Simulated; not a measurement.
The coordinates of a crystal:

```yaml
crystal:
  lattice:
    - [3.14588, 0.00000, 0.00000]
    - [-1.57294, 2.72441, 0.00000]
    - [0.00000, 0.00000, 54.65830]
  atoms:
    - { symbol: S, position: [0.66667, 0.33333, 0.15551] }
    - { symbol: S, position: [0.33333, 0.66667, 0.41331] }
    - { symbol: W, position: [0.66667, 0.33333, 0.44197] }
    - { symbol: S, position: [0.33333, 0.66667, 0.47066] }
    - { symbol: S, position: [0.66667, 0.33333, 0.52934] }
    - { symbol: W, position: [0.33333, 0.66667, 0.55803] }
    - { symbol: S, position: [0.66667, 0.33333, 0.58669] }
    - { symbol: S, position: [0.33333, 0.66667, 0.84449] }
```

Q: Characterise the structure given above.

A: The formula is WS3. In the cell are 2 W, 6 S, which makes 2 formula units. W sits among six S in a trigonal prismatic arrangement at 2.40 Å. S takes three kinds of site: 2d with no bonds drawn; 2d with three W in a trigonal pyramidal arrangement at 2.40 Å; 2d with three W in a trigonal pyramidal arrangement at 2.40 Å. Some metal-metal contacts may not be counted. The contacts within bonding distance build WS2 layers parallel to (001); some S atoms get no bond from the drawing's distance rule.

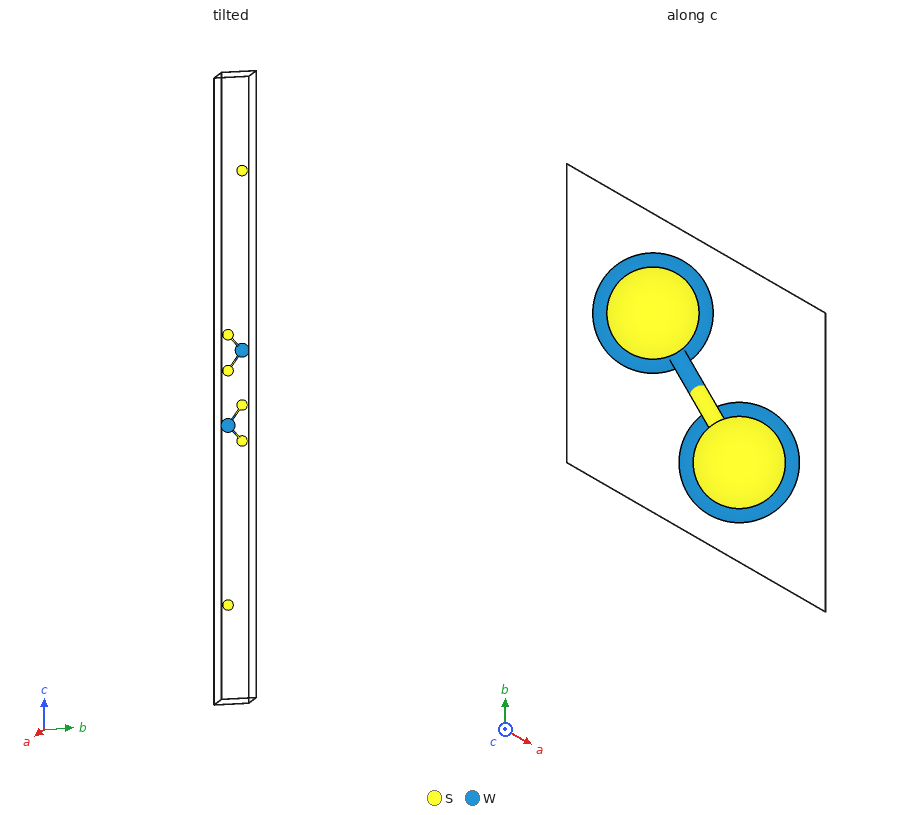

Ball-and-stick model, viewed slightly off an axis and along the c axis. The parallelepiped is the simulation cell. Colours: tungsten blue, sulfur yellow.

Provenance: a structure based on an entry of the Materials Project, from which, or from its relaxed cell, a slab was cut. The atoms were relaxed in a fixed cell with the program, DFT PBEsol, scalar-relativistic, plane waves, PAW, but for four held in place.

Timing: a run of the PBEsol relaxation behind this (8 atoms in its input) took 1.7 min of wall time on 2 threads of Intel Xeon at 2.5 GHz (Skylake/Cascade Lake), with a peak memory of 0.73 GiB. The command was `dft run input.yaml --threads 2 --pin off --max-ram 5120MiB --backend cpu --events-out ev --progress --plain --runs-dir out`. The host was shared, and the program was a development build.
